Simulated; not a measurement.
The coordinates of a crystal:

```yaml
crystal:
  lattice:
    - [3.14312, 0.00000, 0.00000]
    - [-1.57156, 6.34847, 0.00000]
    - [0.00000, 0.00000, 27.79502]
  atoms:
    - { symbol: Mo, position: [0.52514, 0.05030, 0.27107] }
    - { symbol: S, position: [0.66891, 0.33780, 0.31683] }
    - { symbol: S, position: [0.41848, 0.83714, 0.33454] }
    - { symbol: Mo, position: [0.05521, 0.11048, 0.35996] }
    - { symbol: S, position: [0.19875, 0.39748, 0.41492] }
    - { symbol: S, position: [0.95531, 0.91057, 0.43237] }
    - { symbol: Mo, position: [0.58812, 0.17621, 0.45568] }
    - { symbol: S, position: [0.73177, 0.46355, 0.51131] }
    - { symbol: S, position: [0.48978, 0.97955, 0.52919] }
    - { symbol: Mo, position: [0.12234, 0.24468, 0.55271] }
    - { symbol: S, position: [0.27017, 0.54031, 0.60716] }
    - { symbol: S, position: [0.02359, 0.04716, 0.62694] }
    - { symbol: Mo, position: [0.65784, 0.31566, 0.64495] }
    - { symbol: S, position: [0.76630, 0.53254, 0.71579] }
    - { symbol: S, position: [0.61163, 0.22323, 0.72893] }
```

Describe what this structure looks like.

Answer. The stoichiometry is MoS₂. Counting shared atoms by their share gives 5 Mo, 10 S, or 15 atoms. Numbers of contacts at bonding distance: Mo 2 to 6 (mean 5.2) and S 2 to 3 (mean 2.8). Some metal-metal contacts may not be counted. The bonds build MoS2 chains along [100].

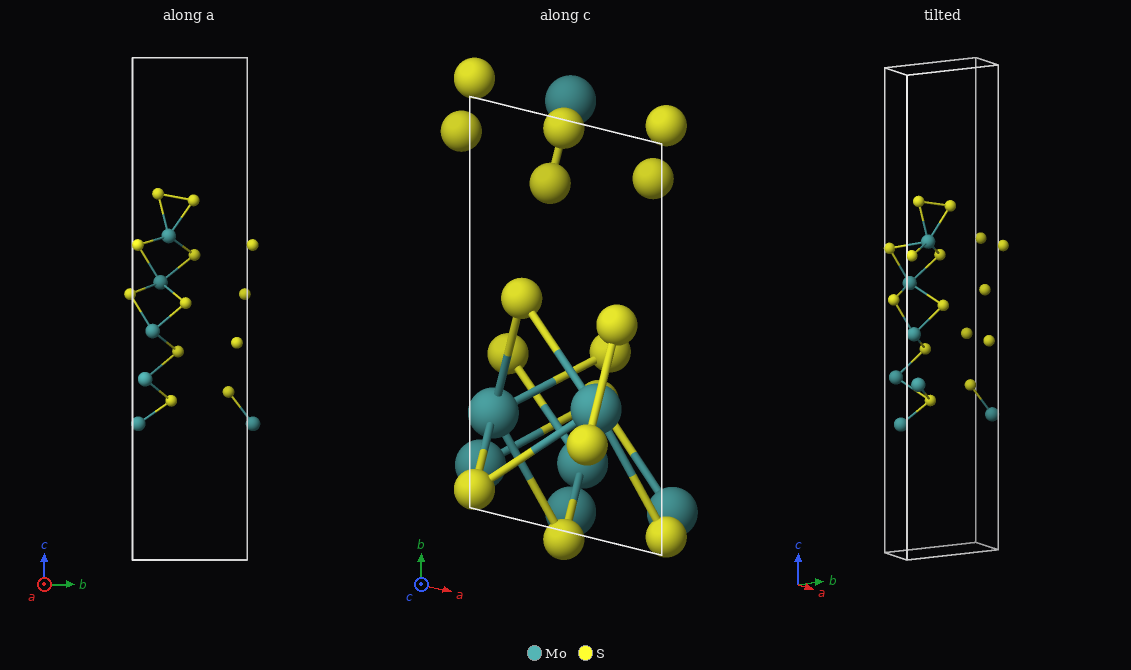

This ball-and-stick model is shown along the a axis, along the c axis and slightly off an axis. The parallelepiped is the simulation cell. Colours: molybdenum teal, sulfur yellow.

The structure was taken from a structure based on an entry of the Crystallography Open Database, from which, or from its relaxed cell, a slab was cut. The atoms were relaxed in a fixed cell with DFT PBEsol, scalar-relativistic, plane waves, PAW.

Timing: the PBEsol relaxation behind this (15 atoms in its input) needed 11 min (wall time) on 2 threads of Arm Neoverse V2, with a peak memory of 1.2 GiB. Command: `dft run input.yaml --threads 2 --pin off --max-ram 5120MiB --backend cpu --events-out ev --progress --plain --runs-dir out`. The host was shared with other jobs. The program was a development build.
